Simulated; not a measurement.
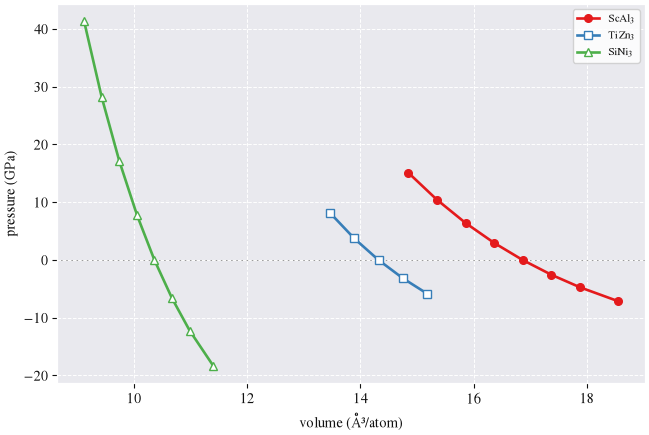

**Figure.** Pressure against volume, with one curve for each compound, for ScAl₃, SiNi₃ and TiZn₃ (all in space group Pm-3m (No. 221)).

Settings that differ: ScAl3: k mesh 10×10×10; TiZn3: k mesh 10×10×10; SiNi3: k mesh 12×12×12.

The fitted equilibrium volumes, smallest first, are SiNi₃ 10.36, TiZn₃ 14.32, ScAl₃ 16.86 Å³/atom. The fitted bulk moduli, smallest first, are ScAl₃ 92, TiZn₃ 115, SiNi₃ 240 GPa. For ScAl₃, the pressure falls from 15.13 GPa at volume 14.846 Å³/atom to −7.15 GPa at 18.558 Å³/atom, and changes sign near 16.87 Å³/atom. For TiZn₃, the pressure falls from 8.16 GPa at volume 13.465 Å³/atom to −5.85 GPa at 15.184 Å³/atom, and changes sign near 14.32 Å³/atom. For SiNi₃, the pressure falls from 41.37 GPa at volume 9.122 Å³/atom to −18.31 GPa at 11.403 Å³/atom, and changes sign near 10.36 Å³/atom.

Computed with an electronic-structure code: third-order Birch-Murnaghan fit to density functional energies at scaled volumes of the given relaxed cell, shape and atoms relaxed at each volume (as far as symmetry leaves them free); energies count from the fitted minimum; plane waves with PAW datasets, Γ-centred k mesh. Level: PBEsol, no spin polarisation.

```csv
setting,value
wave cutoff,420 eV
occupations,Gaussian
smearing width,0.1 eV
```

Caveats: no spin polarisation, a magnetic state may lie lower (TiZn3, SiNi3).

One of the inputs:
```
crystal:
  lattice:
    - [3.9322, 0.0, 0.0]
    - [0.0, 3.9322, 0.0]
    - [0.0, 0.0, 3.9322]
  atoms:
    - { symbol: Ti, position: [0.0, 0.0, 0.0] }
    - { symbol: Zn, position: [0.0, 0.5, 0.5] }
    - { symbol: Zn, position: [0.5, 0.0, 0.5] }
    - { symbol: Zn, position: [0.5, 0.5, 0.0] }
basis:
  ecutwfc: 420
kpoints:
  mp_grid: { grid: [10, 10, 10] }
hamiltonian:
  xc: pbesol
scf:
  occupations: { method: gaussian, width: 0.1 }
output:
  forces: true
  stress: true
  eigenvalues: true
relax:
  adjacent_minimum: "off"
  f_tol: 0.005
  max_steps: 80
  cell: { stress_tol: 0.05 }
```

Run as:
```bash
dft run input.yaml --threads 1 --pin off --max-ram 2560MiB --backend cpu --events-out ev --progress --plain --runs-dir out
```

Wall-clock times with 4 atoms in the input, where recorded: PBEsol single point (14 runs), 2.3 to 5 s each; PBEsol cell relaxation (3 runs), 11 to 32 s each. They ran on one thread of various AMD EPYC, Arm Neoverse and Intel Xeon processors. The times give a sense of scale, and aren't a controlled comparison. The hosts were shared, and the program was a development build.
